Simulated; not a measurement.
System: interstitial (added Na) in AlGaN₂.

Starting cell:
```
CELL_PARAMETERS angstrom
3.16830 0.00000 0.00000
0.00000 3.16830 0.00000
0.00000 0.00000 4.46310
ATOMIC_POSITIONS crystal
Al 0.50000 0.50000 0.50000
Ga 0.00000 0.00000 0.00000
N 0.50000 0.00000 0.73830
N 0.00000 0.50000 0.26170
```

Computed with an electronic-structure code: charge states of a point defect in a periodic supercell, each relaxed, energies over the elements' standard states with the Fermi level at the host's valence band top, point-charge and potential alignment terms added, no band filling term, levels over that top; plane waves with PAW datasets; energies extrapolated to zero smearing. Level: PBE, allowed.

host atoms in supercell 32; wave cutoff 420 eV; k mesh 2×2×2; occupations Gaussian; smearing width 0.01 eV; k shift (0.5, 0.5, 0.5) (mesh steps); start displacement 0.06 Å; defect kind interstitial; added element Na; defect place (0, 0.5, 0.75) (fraction of the host cell vector); host gap 2.645 eV; static dielectric xx yy zz (9.62, 9.62, 9.67).

Predict the formation energy of each charge state against the Fermi level.

Charge +1 is the lowest at every Fermi level in the gap, so no transition level lies inside it. The lowest state is +1 at the valence band top, +1 at mid-gap and +1 at the conduction band bottom, 2.65 eV higher. With the Fermi level at mid-gap the formation energy is 4.8 eV against the elements' standard states.

| charge | formation energy with the Fermi level at the valence band top (eV) |
| --- | --- |
| +1 | 3.49 |
| 0 | 7.00 |

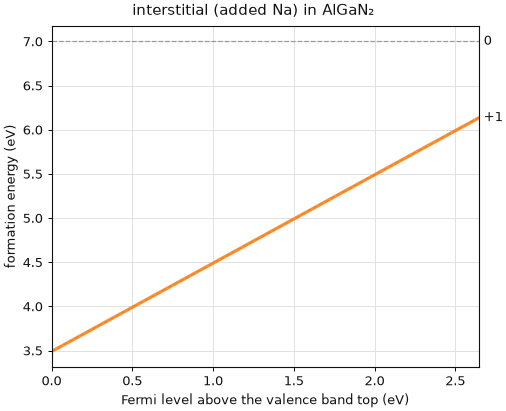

The thick line follows the lowest charge state; the axis spans the host's computed gap.

Limits of the calculation: a crossing between the sampled k points may be missed; charged cell in a neutralising background; coarse k mesh; fractional moment from partly filled bands; potential alignment in doubt; random start near the defect, other minima possible; small supercell.

Wall times: PBE single point (32 atoms), 12 s on 4 threads of Arm Neoverse N1; PBE relaxation (2 runs, 33 atoms), 64 s to 3.8 min each on 4 threads of Intel Xeon at 2.5 GHz (Skylake/Cascade Lake). Launch command of the longest: `dft run input.yaml --threads 4 --pin off --max-ram 10240MiB --backend cpu --events-out ev --progress --plain --runs-dir out`. This isn't a like-for-like benchmark. The machines were shared, so the times are rough. The program was a development build.
